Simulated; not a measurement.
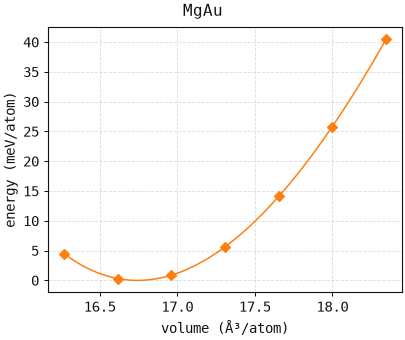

The figure shows the energy against volume for MgAu, space group Pm-3m (No. 221).

Structure:
```
CELL_PARAMETERS angstrom
3.25900 0.00000 0.00000
0.00000 3.25900 0.00000
0.00000 0.00000 3.25900
ATOMIC_POSITIONS crystal
Au 0.00000 0.00000 0.00000
Mg 0.50000 0.50000 0.50000
```

Computed with an electronic-structure code: all-electron LAPW DFT, no spin polarisation; energies at scaled volumes of the given cell, shape and fractions fixed, counted from the fit's minimum, third-order Birch-Murnaghan fit. Level: LDA.

k mesh 8×8×8; occupations Fermi–Dirac; smearing width 0.05 eV; potentials all electron LAPW, scalar relativistic; program settings basis error eV/atom 0.001.

This calculation gives: equilibrium volume 16.74 Å³/atom and bulk modulus 101 GPa.

Now the level changes from LDA to r2SCAN. How do these quantities change?

The equilibrium volume rises from 16.74 to 17.56 Å³/atom (+4.9 %) and the bulk modulus falls from 101 to 91 GPa (−10 %).

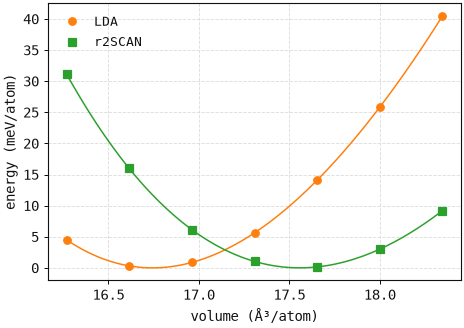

The two results together.

For both, limits of the calculation: spin-orbit coupling left out, heavy elements.

V0 and the bulk modulus come from third-order Birch–Murnaghan fits.

Wall-clock times with 2 atoms in the input: LDA equation of state, 51 s; r2SCAN equation of state, 66 s. They ran on one thread of Arm Neoverse V2. Each time covers all that its run computed. The hosts were shared, so the times are rough. The program was a development build.
